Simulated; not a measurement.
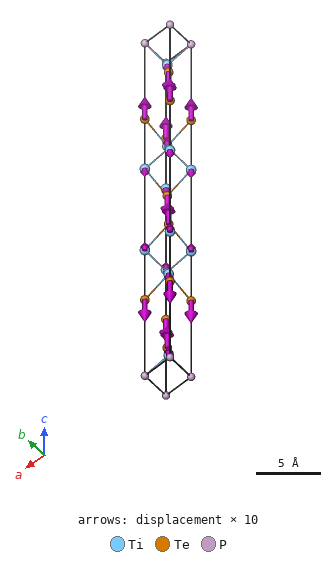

This is a relaxation of a crystal of Ti2Te2P (set up in R-3m). The starting structure is drawn; purple arrows show the displacements (the part carried along by the change of the cell is left out), 10 times their true length.

Style: ball-and-stick. Shown: the conventional cell (3 times the calculation's cell), from a free direction. Lengths and directions refer to the drawn axes.

Level of theory: DFT PBE+D3(BJ), scalar-relativistic, plane waves, PAW. (plane-wave cutoff 420 eV; k-point mesh 12 × 12 × 12; occupations gaussian; smearing width 0.1 eV; no spin polarisation; cell and atoms relaxed; force threshold 0.02 eV/Å; at most 70 steps)

Describe the change and its energy.

The energy falls by 26.2 meV per atom in 5 accepted moves (6 points after the start). Largest force component: 0.25 eV/Å at the start, 0.00095 eV/Å at the end. The pressure goes from −3.20 to −0.01 GPa. The SCF was repeated once at an unchanged geometry on a basis and grid sized afresh for the cell, which shifted the energy by 0.3 meV per atom at most. The largest moves relative to the cell, 0.20 Å, are those of Te atoms. By element the largest moves are Te 0.20 Å, Ti 0.07 Å. P stays in place. Cell: a = b 3.650 → 3.595 Å (−1.5 %), c 29.833 → 27.763 Å (−6.9 %). Volume −9.7 %. Some distances before and after: P–Ti 2.491 → 2.453 Å, Te–Ti 2.776 → 2.756 Å. The space group stays R-3m (No. 166). The run took 2.9 min on 2 threads of Arm Neoverse V1, with other jobs on the host, peak memory 0.83 GiB.
